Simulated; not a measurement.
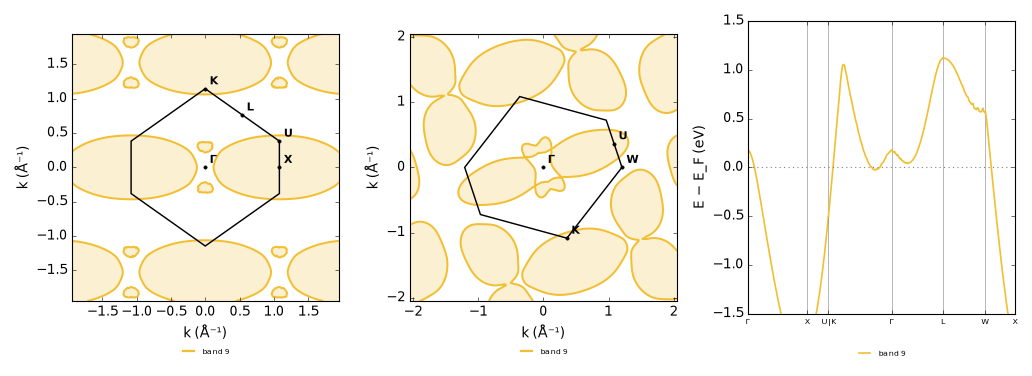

ThP (space group Fm-3m, No. 225): cuts through the Fermi surface in the plane through Γ, X and L and the plane through Γ, W and U, filled states shaded, and the bands that cross the Fermi level.

These are results of DFT r2SCAN, scalar-relativistic, plane waves, PAW; levels and slopes on a dense k mesh at the converged density, not measurements. No spin polarisation. Mesh 34×34×34, interpolated with the band slopes. The geometry was not relaxed.

Q: For each band, read its level at the labelled points (eV from the Fermi level).

A:
| band | Γ | X | L |
| --- | --- | --- | --- |
| band 9 | +0.17 | below | +1.12 |

Negative values are filled states; "above" and "below" lie outside the plotted window.

Q: What are the full three-dimensional sheets?

A: Band 9: an open network that joins neighbouring zones in all directions (the band is filled at X and empty at Γ and L). The shape of the surface of band 9 changes its kind within 0.06 eV of this level, so small parts may appear, vanish, join or separate.

Spin-orbit coupling is left out; with Th it can split, shift or remove sheets. Necks and pockets thinner than about two mesh steps aren't resolved, so separate pockets may in truth be joined.

Timing: the run behind this (2 atoms in its input) took 73 s (wall time) on one thread of Arm Neoverse V1, with a peak memory of 0.81 GiB. Command: `dft run input.yaml --threads 1 --pin off --max-ram 3072MiB --backend cpu --events-out ev --progress --plain --runs-dir out`. The host was shared with other jobs. The program was a development build.
